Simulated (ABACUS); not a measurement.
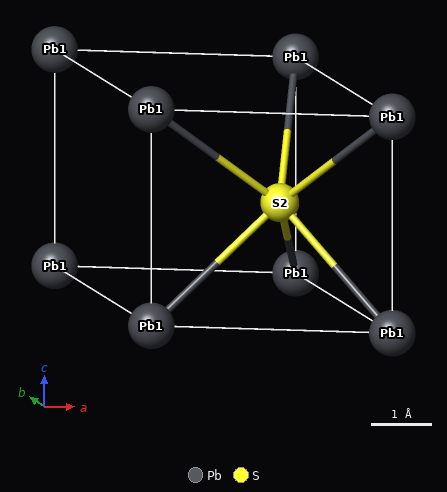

The structure (ball-and-stick view of the cell of the calculation, seen slightly off an axis; atoms are numbered from 1 in the order of the input). An atom can appear more than once, as a periodic image.

## Band-structure run of PbS

System: PbS (P-6m2, 2 atoms in the cell).
Method: Kohn-Sham DFT of a periodic cell, LDA, PseudoDojo NC SR 0.4.1 LDA standard, no spin polarisation (ABACUS 3.10.1).

The structure derives from a Materials Project entry. It belongs to a series of runs on one base structure; here: bands on the converged density.

## Log
```
ABACUS v3.10.1

               Atomic-orbital Based Ab-initio Computation at UStc

 ------------------------------------------------------------------------------------

 READING GENERAL INFORMATION
                           global_out_dir = OUT.PbS/
                           global_in_card = INPUT
                               pseudo_dir = ./
                              orbital_dir =
                                    DSIZE = 4
                                    GSIZE = 1

 READING UNITCELL INFORMATION
                                    ntype = 2
                  lattice constant (Bohr) = 1.88973
              lattice constant (Angstrom) = 1

 READING ATOM TYPE 1
                               atom label = Pb
                      L=0, number of zeta = 1
                      L=1, number of zeta = 1
                      L=2, number of zeta = 1
             number of atom for this type = 1

 READING ATOM TYPE 2
                               atom label = S
                      L=0, number of zeta = 1
                      L=1, number of zeta = 1
                      L=2, number of zeta = 1
             number of atom for this type = 1

                        TOTAL ATOM NUMBER = 2
DIRECT COORDINATES
    atom                   x                   y                   z     mag                  vx                  vy                  vz
taud_Pb1            0.0000000000        0.0000000000        0.0000000000  0.0000        0.0000000000        0.0000000000        0.0000000000
taud_S1            0.6666666667        0.3333333333        0.5000000000  0.0000        0.0000000000        0.0000000000        0.0000000000

                          Volume (Bohr^3) = 370.287
                             Volume (A^3) = 54.8708

 Lattice vectors: (Cartesian coordinate: in unit of a_0)
              +4.0897                  +0                  +0
             -2.04485            +3.54178                  +0
                   +0                  +0            +3.78817
 Reciprocal vectors: (Cartesian coordinate: in unit of 2 pi/a_0)
            +0.244517           +0.141172                  -0
                   -0           +0.282344                  -0
                   +0                  -0            +0.26398
 The esolver type has been set to : ksdft_pw

                PAO radial cut off (Bohr) = 7

 Read in pseudopotential file is Pb.upf
                     pseudopotential type = NC
          exchange-correlation functional = SLAPWNOGXNOGC
                 nonlocal core correction = 1
                        valence electrons = 14
                                     lmax = 2
                           number of zeta = 3
                     number of projectors = 6
                           L of projector = 0
                           L of projector = 0
                           L of projector = 1
                           L of projector = 1
                           L of projector = 2
                           L of projector = 2
 XC functional updated to : pz
          exchange-correlation functional = PZ
                PAO radial cut off (Bohr) = 7

 Read in pseudopotential file is S.upf
                     pseudopotential type = NC
          exchange-correlation functional = SLAPWNOGXNOGC
                 nonlocal core correction = 1
                        valence electrons = 6
                                     lmax = 2
                           number of zeta = 2
                     number of projectors = 6
                           L of projector = 0
                           L of projector = 0
                           L of projector = 1
                           L of projector = 1
                           L of projector = 2
                           L of projector = 2
 XC functional updated to : pz
          exchange-correlation functional = PZ
     initial pseudo atomic orbital number = 13

 SETUP THE ELECTRONS NUMBER
            electron number of element Pb = 14
      total electron number of element Pb = 14
             electron number of element S = 6
       total electron number of element S = 6
            AUTOSET number of electrons:  = 20
                           occupied bands = 10
                                   NBANDS = 20
                                   NLOCAL = 18

%%%%%%%%%%%%%%%%%%%%%%%%%%%%%%%%%%%%%%%%%%%%%%%%%%%%%%%%%%%%%%%%%%%%%%%%%%%%%%%%%%%%%%%%%%%%%%%%%%%%%%%%%%
 Warning: the number of valence electrons in pseudopotential > 4 for Pb: [Xe] 4f14 5d10 6s2 6p2
 Pseudopotentials with additional electrons can yield (more) accurate outcomes, but may be less efficient.
 If you're confident that your chosen pseudopotential is appropriate, you can safely ignore this warning.
%%%%%%%%%%%%%%%%%%%%%%%%%%%%%%%%%%%%%%%%%%%%%%%%%%%%%%%%%%%%%%%%%%%%%%%%%%%%%%%%%%%%%%%%%%%%%%%%%%%%%%%%%%

 SETUP THE PLANE WAVE BASIS
 energy cutoff for charge/potential (unit:Ry) = 228
            fft grid for charge/potential = [ 40, 40, 36 ]
                        fft grid division = [ 1, 1, 1 ]
        big fft grid for charge/potential = [ 40, 40, 36 ]
                                     nbxx = 57600
                                     nrxx = 57600

 SETUP PLANE WAVES FOR CHARGE/POTENTIAL
                    number of plane waves = 21425
                         number of sticks = 931

 PARALLEL PW FOR CHARGE/POTENTIAL
     PROC   COLUMNS(POT)             PW
        1            931          21425
 --------------- sum -------------------
        1            931          21425
                            number of |g| = 1033
                                  max |g| = 20.6003
                                  min |g| = 0

----------- Double Check Mixing Parameters Begin ------------
mixing_type: broyden
mixing_beta: 0.7
mixing_gg0: 1
mixing_gg0_min: 0.1
mixing_ndim: 8
----------- Double Check Mixing Parameters End ------------

 SETUP K-POINTS
                                    nspin = 1
                                   nkstot = 93
K-POINTS DIRECT COORDINATES
 KPOINTS    DIRECT_X    DIRECT_Y    DIRECT_Z  WEIGHT
       1  0.00000000  0.00000000  0.00000000  1.0000
       2  0.05000000  0.00000000  0.00000000  1.0000
       3  0.10000000  0.00000000  0.00000000  1.0000
       4  0.15000000  0.00000000  0.00000000  1.0000
       5  0.20000000  0.00000000  0.00000000  1.0000
       6  0.25000000  0.00000000  0.00000000  1.0000
       7  0.30000000  0.00000000  0.00000000  1.0000
       8  0.35000000  0.00000000  0.00000000  1.0000
       9  0.40000000  0.00000000  0.00000000  1.0000
      10  0.45000000  0.00000000  0.00000000  1.0000
      11  0.50000000  0.00000000  0.00000000  1.0000
      12  0.48333333  0.03333333  0.00000000  1.0000
      13  0.46666667  0.06666667  0.00000000  1.0000
      14  0.45000000  0.10000000  0.00000000  1.0000
      15  0.43333333  0.13333333  0.00000000  1.0000
      16  0.41666666  0.16666666  0.00000000  1.0000
      17  0.40000000  0.20000000  0.00000000  1.0000
      18  0.38333333  0.23333333  0.00000000  1.0000
      19  0.36666666  0.26666666  0.00000000  1.0000
      20  0.35000000  0.30000000  0.00000000  1.0000
      21  0.33333333  0.33333333  0.00000000  1.0000
      22  0.30000000  0.30000000  0.00000000  1.0000
      23  0.26666666  0.26666666  0.00000000  1.0000
      24  0.23333333  0.23333333  0.00000000  1.0000
      25  0.20000000  0.20000000  0.00000000  1.0000
      26  0.16666666  0.16666666  0.00000000  1.0000
      27  0.13333333  0.13333333  0.00000000  1.0000
      28  0.10000000  0.10000000  0.00000000  1.0000
      29  0.06666667  0.06666667  0.00000000  1.0000
      30  0.03333333  0.03333333  0.00000000  1.0000
[... 63 further k points ...]

           k-point number in this process = 24
       minimum distributed K point number = 23

[... K-POINTS CARTESIAN COORDINATES: 24 rows ...]

[... K-POINTS DIRECT COORDINATES: 24 rows ...]

 SETUP PLANE WAVES FOR WAVE FUNCTIONS
     energy cutoff for wavefunc (unit:Ry) = 57
              fft grid for wave functions = [ 40, 40, 36 ]
                    number of plane waves = 3295
                         number of sticks = 265

 PARALLEL PW FOR WAVE FUNCTIONS
     PROC   COLUMNS(POT)             PW
        1            265           3295
 --------------- sum -------------------
        1            265           3295

 SETUP NONLOCAL PSEUDOPOTENTIALS IN PLANE WAVE BASIS
 Pb non-local projectors:
 projector 1 L=0
 projector 2 L=0
 projector 3 L=1
 projector 4 L=1
 projector 5 L=2
 projector 6 L=2
 S non-local projectors:
 projector 1 L=0
 projector 2 L=0
 projector 3 L=1
 projector 4 L=1
 projector 5 L=2
 projector 6 L=2
      TOTAL NUMBER OF NONLOCAL PROJECTORS = 36

 Init Non-Local PseudoPotential table :
 Init Non-Local-Pseudopotential done.

                                     npwx = 2728

 Make real space PAO into reciprocal space.
       max mesh points in Pseudopotential = 701
     dq(describe PAO in reciprocal space) = 0.01
                                    max q = 910

 number of pseudo atomic orbitals for Pb is 3
WARNING: norm of atomic wavefunction # 2 of atomic type Pb is 0.999898, renormalized
WARNING: norm of atomic wavefunction # 3 of atomic type Pb is 0.991378, renormalized

 number of pseudo atomic orbitals for S is 2
WARNING: norm of atomic wavefunction # 1 of atomic type S is 0.999996, renormalized
WARNING: norm of atomic wavefunction # 2 of atomic type S is 0.999712, renormalized

 -------------------------------------------
 NONSELF-CONSISTENT
 -------------------------------------------
                                 init_chg = file
 try to read charge from file
 Read in the charge density: OUT.PbS//PbS-CHARGE-DENSITY.restart

 PW ALGORITHM --------------- ION=   1  ELEC=   1--------------------------------
 k(1/93) Iter steps (avg)=18 threshold=1e-07
 k(2/93) Iter steps (avg)=16 threshold=1e-07
 k(3/93) Iter steps (avg)=19 threshold=1e-07
 k(4/93) Iter steps (avg)=15 threshold=1e-07
 k(5/93) Iter steps (avg)=14 threshold=1e-07
 k(6/93) Iter steps (avg)=13 threshold=1e-07
 k(7/93) Iter steps (avg)=13 threshold=1e-07
 k(8/93) Iter steps (avg)=14 threshold=1e-07
 k(9/93) Iter steps (avg)=14 threshold=1e-07
 k(10/93) Iter steps (avg)=14 threshold=1e-07
 k(11/93) Iter steps (avg)=14 threshold=1e-07
 k(12/93) Iter steps (avg)=14 threshold=1e-07
 k(13/93) Iter steps (avg)=14 threshold=1e-07
 k(14/93) Iter steps (avg)=14 threshold=1e-07
 k(15/93) Iter steps (avg)=14 threshold=1e-07
 k(16/93) Iter steps (avg)=14 threshold=1e-07
 k(17/93) Iter steps (avg)=15 threshold=1e-07
 k(18/93) Iter steps (avg)=16 threshold=1e-07
 k(19/93) Iter steps (avg)=16 threshold=1e-07
 k(20/93) Iter steps (avg)=17 threshold=1e-07
 k(21/93) Iter steps (avg)=18 threshold=1e-07
 k(22/93) Iter steps (avg)=17 threshold=1e-07
 k(23/93) Iter steps (avg)=16 threshold=1e-07
 k(24/93) Iter steps (avg)=15 threshold=1e-07
[... levels at 24 k points of this process ...]

 Density error is 0.00000000000
                          Error Threshold = 1.00000000000e-07
----------------------------------------------------------
     Energy           Rydberg                 eV
----------------------------------------------------------
 E_KohnSham     -162.6490383978      -2212.9536964309
 E_KS(sigma->0) -162.6487847749      -2212.9502457146
 E_Harris       -162.6490383978      -2212.9536964309
 E_band         -4.9793409471        -67.7474091655
 E_one_elec     -40.0022695852       -544.2587992907
 E_Hartree      31.8487796670        433.3248778172
 E_xc           -45.7212702387       -622.0697950439
 E_Ewald        -108.7737709951      -1479.9430784808
 E_entropy(-TS) -0.0005072458        -0.0069014327
 E_descf        0.0000000000         0.0000000000
 E_exx          0.0000000000         0.0000000000
 E_Fermi        0.5541939581         7.5401956280
----------------------------------------------------------

 charge density convergence is achieved
 final etot is -2212.9536964 eV
 EFERMI = 7.5401956280 eV

 STATE ENERGY(eV) AND OCCUPATIONS    NSPIN == 1
 1/24 kpoint (Cartesian) = 0.0000 0.0000 0.0000 (2705 pws)
       1       -9.15064      0.0215054
       2       -9.12816      0.0215054
       3       -9.12816      0.0215054
       4       -9.02923      0.0215054
       5       -9.02923      0.0215054
       6       -5.52885      0.0215054
       7        1.06316      0.0215054
       8        5.45824      0.0215054
       9        5.95225      0.0215054
      10        5.95225      0.0215054
      11        10.9569    4.52541e-32
      12        10.9569    4.52541e-32
      13        12.8039    4.09778e-48
      14        13.9625    3.53863e-58
      15        14.4885    9.56048e-63
      16        18.5813        0.00000
      17        18.5813        0.00000
      18        18.9756        0.00000
      19        18.9756        0.00000
      20        20.8357        0.00000

 2/24 kpoint (Cartesian) = 0.012226 0.0070586 0.0000 (2728 pws)
       1       -9.14988      0.0215054
       2       -9.12882      0.0215054
       3       -9.12657      0.0215054
       4       -9.03005      0.0215054
       5       -9.02940      0.0215054
       6       -5.50873      0.0215054
       7        1.01901      0.0215054
       8        5.47805      0.0215054
       9        5.91913      0.0215054
      10        5.95539      0.0215054
      11        10.8204    6.93290e-31
      12        11.0122    1.49534e-32
      13        12.8505    1.61493e-48
      14        13.8826    1.74923e-57
      15        14.7103    1.13214e-64
      16        18.3712        0.00000
      17        18.5290        0.00000
      18        18.9612        0.00000
      19        19.0465        0.00000
      20        20.9622        0.00000

 3/24 kpoint (Cartesian) = 0.024452 0.014117 0.0000 (2722 pws)
       1       -9.14790      0.0215054
       2       -9.13053      0.0215054
       3       -9.12197      0.0215054
       4       -9.03244      0.0215054
       5       -9.02992      0.0215054
       6       -5.44904      0.0215054
       7       0.890471      0.0215054
       8        5.53652      0.0215054
       9        5.82643      0.0215054
      10        5.96188      0.0215054
      11        10.5031    3.95217e-28
      12        11.1693    6.45929e-34
      13        12.9811    1.18410e-49
      14        13.6621    1.44092e-55
      15        15.2704    1.54414e-69
      16        17.9306        0.00000
      17        18.4010        0.00000
      18        18.9204        0.00000
      19        19.2231        0.00000
      20        21.0759        0.00000

 4/24 kpoint (Cartesian) = 0.036678 0.021176 0.0000 (2718 pws)
       1       -9.14586      0.0215054
       2       -9.13218      0.0215054
       3       -9.11478      0.0215054
       4       -9.03615      0.0215054
       5       -9.03071      0.0215054
       6       -5.35192      0.0215054
       7       0.688392      0.0215054
       8        5.63059      0.0215054
       9        5.69089      0.0215054
      10        5.96431      0.0215054
      11        10.1489    4.71521e-25
      12        11.4043    5.88080e-36
      13        13.1713    2.63876e-51
      14        13.3444    8.28102e-53
      15        15.9347    2.62105e-75
      16        17.5678        0.00000
      17        18.2572        0.00000
      18        18.8596        0.00000
      19        19.4078        0.00000
      20        21.0113        0.00000

 5/24 kpoint (Cartesian) = 0.048903 0.028234 0.0000 (2708 pws)
       1       -9.14629      0.0215054
       2       -9.13128      0.0215054
       3       -9.10569      0.0215054
       4       -9.04082      0.0215054
       5       -9.03172      0.0215054
       6       -5.22131      0.0215054
       7       0.429079      0.0215054
       8        5.53285      0.0215054
       9        5.75492      0.0215054
      10        5.95424      0.0215054
      11        9.84327    2.12939e-22
      12        11.6849    2.14811e-38
      13        12.9750    1.33817e-49
      14        13.3730    4.67272e-53
      15        16.2740    2.95984e-78
      16        17.7406        0.00000
      17        18.1524        0.00000
      18        18.7873        0.00000
      19        19.4836        0.00000
      20        20.8895        0.00000

 6/24 kpoint (Cartesian) = 0.061129 0.035293 0.0000 (2700 pws)
       1       -9.14979      0.0215054
       2       -9.12733      0.0215054
       3       -9.09558      0.0215054
       4       -9.04597      0.0215054
       5       -9.03283      0.0215054
       6       -5.06363      0.0215054
       7       0.132783      0.0215054
       8        5.37117      0.0215054
       9        5.90149      0.0215054
      10        5.92663      0.0215054
      11        9.62215    1.77385e-20
      12        11.9766    6.28487e-41
      13        12.5914    2.87487e-46
      14        13.5038    3.41630e-54
      15        16.2647    3.56469e-78
      16        18.1269        0.00000
      17        18.4931        0.00000
      18        18.7119        0.00000
      19        19.4031        0.00000
      20        20.8208        0.00000

[... levels at 18 further k points ...]

 --------------------------------------------
 !FINAL_ETOT_IS -2212.953696430947 eV
 --------------------------------------------

 Output bands in file: OUT.PbS/BANDS_1.dat
```

## Standard output
```
ABACUS v3.10.1

               Atomic-orbital Based Ab-initio Computation at UStc

 dft_functional readin is: pz
 dft_functional in pseudopot file is: SLAPWNOGXNOGC
 Please make sure this is what you need
 dft_functional readin is: pz
 dft_functional in pseudopot file is: SLAPWNOGXNOGC
 Please make sure this is what you need

%%%%%%%%%%%%%%%%%%%%%%%%%%%%%%%%%%%%%%%%%%%%%%%%%%%%%%%%%%%%%%%%%%%%%%%%%%%%%%%%%%%%%%%%%%%%%%%%%%%%%%%%%
 Warning: the number of valence electrons in pseudopotential > 4 for Pb: [Xe] 4f14 5d10 6s2 6p2
 Pseudopotentials with additional electrons can yield (more) accurate outcomes, but may be less efficient.
 If you're confident that your chosen pseudopotential is appropriate, you can safely ignore this warning.
%%%%%%%%%%%%%%%%%%%%%%%%%%%%%%%%%%%%%%%%%%%%%%%%%%%%%%%%%%%%%%%%%%%%%%%%%%%%%%%%%%%%%%%%%%%%%%%%%%%%%%%%%

 UNIFORM GRID DIM        : 40 * 40 * 36
 UNIFORM GRID DIM(BIG)   : 40 * 40 * 36
 ---------------------------------------------------------
 ---------------------------------------------------------
 SPIN    KPOINTS         PROCESSORS  THREADS
 1       93              4           4
 ---------------------------------------------------------
 Use plane wave basis
 ---------------------------------------------------------
 ELEMENT NATOM       XC
 Pb      1
 S       1
 ---------------------------------------------------------
 Initial plane wave basis and FFT box
 ---------------------------------------------------------
 -------------------------------------------
 NONSELF-CONSISTENT :
 -------------------------------------------
 START CHARGE      : file
 ITER       ETOT/eV          EDIFF/eV         DRHO     TIME/s
 DA1     -2.21295370e+03   0.00000000e+00   0.0000e+00   5.84
```

The run was set up as follows.

## Input file
```
INPUT_PARAMETERS
suffix              PbS
calculation         nscf
basis_type          pw
pseudo_dir          ./
symmetry            -1
dft_functional      pz
ecutwfc             57.0
pseudo_rcut         7
nspin               1
nbands              20
ks_solver           dav
smearing_method     fd
smearing_sigma      0.00367493
scf_thr             1e-08
scf_nmax            100
mixing_type         broyden
mixing_beta         0.7
init_chg            file
pw_diag_thr         1e-07
out_band            1
kpar                4
```

## File STRU
```
ATOMIC_SPECIES
Pb 207.2000 Pb.upf
S 32.0600 S.upf

LATTICE_CONSTANT
1.8897261246

LATTICE_VECTORS
4.0896976867 0.0000000000 0.0000000000
-2.0448488433 3.5417820905 0.0000000000
0.0000000000 0.0000000000 3.7881670000

ATOMIC_POSITIONS
Direct

Pb
0.0
1
0.0000000000 0.0000000000 0.0000000000 1 1 1

S
0.0
1
0.6666666667 0.3333333333 0.5000000000 1 1 1
```

## File KPT
```
K_POINTS
12
Line
0.00000000 0.00000000 0.00000000 10 // G
0.50000000 0.00000000 0.00000000 10 // M
0.33333333 0.33333333 0.00000000 10 // K
0.00000000 0.00000000 0.00000000 10 // G
0.00000000 0.00000000 0.50000000 10 // A
0.50000000 0.00000000 0.50000000 10 // L
0.33333333 0.33333333 0.50000000 10 // H
0.00000000 0.00000000 0.50000000 1 // A
0.50000000 0.00000000 0.50000000 10 // L
0.50000000 0.00000000 0.00000000 1 // M
0.33333333 0.33333333 0.00000000 10 // K
0.33333333 0.33333333 0.50000000 1 // H
```

Launched with:
```bash
OMP_NUM_THREADS=1 mpirun -np 4 abacus > log
```

## Summary

| quantity | value |
| --- | --- |
| outcome | converged |
| space group (tolerance 0.01 Å) | P-6m2 (187) |
| electrons treated | 20 |
| hardware | 4 threads of Intel Xeon (Sapphire Rapids), 32 GiB of memory available, shared host |
| wall time | 6.2 s (CPU time 25 s) |
| peak memory | 0.36 GiB |

## Remarks

Spin–orbit coupling is left out, which matters for Pb.
